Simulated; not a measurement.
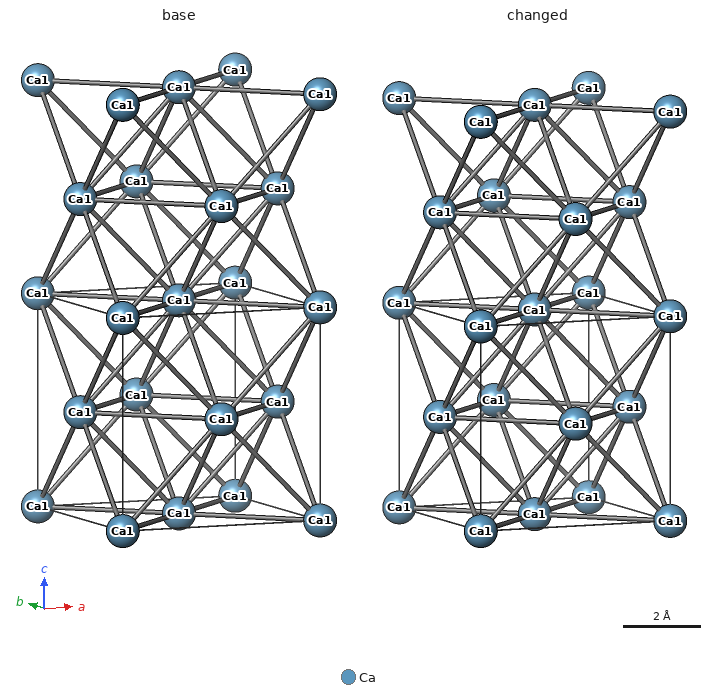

Left: a symmetric starting cell of Ca. Right: the same structure after one change, at the same scale. The picture is a ball-and-stick view of the conventional cell (4 times the calculation's cell), repeated 1 × 1 × 2 with one cell outlined, seen slightly off an axis. Lengths and directions refer to the drawn axes.

The calculation used DFT PBEsol, scalar-relativistic, plane waves, PAW. (plane-wave cutoff 420 eV; k-point mesh 14 × 14 × 14; occupations gaussian; smearing width 0.1 eV; no spin polarisation)

What distinguishes the right structure from the left one?

All lengths are scaled by −4.0 % (volume −11.5 %), the atoms keeping their fractional coordinates. No relaxation follows. The starting cell wasn't computed here and needn't be at equilibrium, so the pressure needn't be due to the change alone.

What does the change do?

The pressure is 1.0 GPa (not all of it need come from the change, since the unchanged cell can be under pressure at this level too). All forces vanish by symmetry. Among the bonded contacts that change: Ca–Ca 3.952 → 3.794 Å. The space group stays Fm-3m (No. 225).

Run time: the PBEsol single point behind this needed 2.8 s of wall time on one thread (processor not recorded). The program was a development build.
